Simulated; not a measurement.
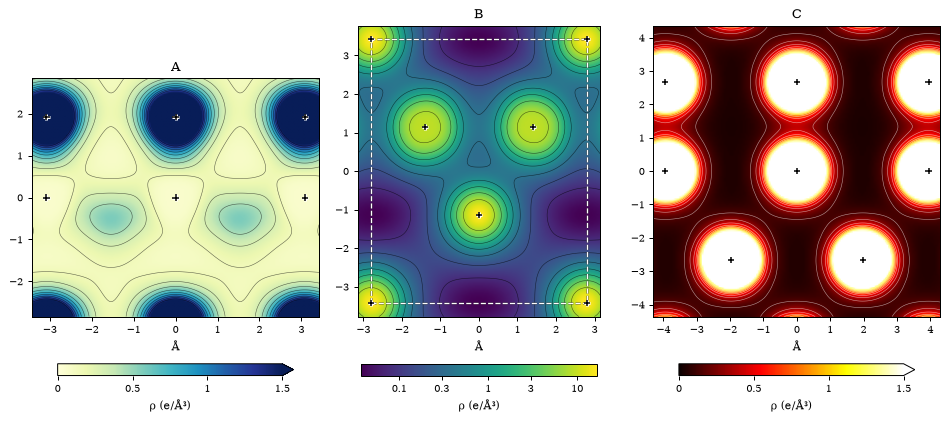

The valence electron density of 3 systems, each on a plane through atoms (crosses mark nuclei in the plane).

Theory: DFT, PBEsol, PAW with the program's default frozen-core files, scalar-relativistic.

System 1: Hg, the (110) plane of the conventional cell. Space group P6/mmm; computed pressure about 4 GPa in this cell.

System 2: SnIr, the (110) plane of the conventional cell. Space group P6₃/mmc; computed pressure about 2 GPa in this cell; computed without spin polarisation.

System 3: AlN, the (010) plane of the conventional cell. Space group P6₃mc; changed on purpose from its base cell (equal xx and yy strain of -1 %, PAW files); computed pressure about 5 GPa in this cell.

```
Al N
1.0
     3.07989    0.00000    0.00000
    -1.53995    2.66726    0.00000
     0.00000    0.00000    4.97800
Al N
2 2
Cartesian
  0.0000 1.7782 0.0000
  1.5400 0.8891 2.4890
  0.0000 1.7782 1.9165
  1.5400 0.8891 4.4055
```

Q: Match each panel to its system.

A: Panel A is system 3, AlN: the plane holds Al and N. Al–N (1.92 Å): ρ at the midpoint is about 0.65 e/Å³. Panel B is system 2, SnIr: the plane holds Sn and Ir. Sn–Ir (2.68 Å): ρ at the midpoint is about 0.42 e/Å³. Panel C is system 1, Hg: the plane holds Hg. Hg–Hg (2.67 Å): the density is about 0.41 e/Å³ at the midpoint.

Cost: 3 timed runs behind this (inputs of 3 to 4 atoms) took 6.2 to 13 s of wall time each, on one thread of Arm Neoverse V1 or Arm Neoverse V2. Launch command: `dft run input.yaml --threads 1 --pin off --max-ram 4096MiB --backend cpu --events-out ev --progress --plain --runs-dir out`. The hosts were shared with other jobs. The program was a development build.
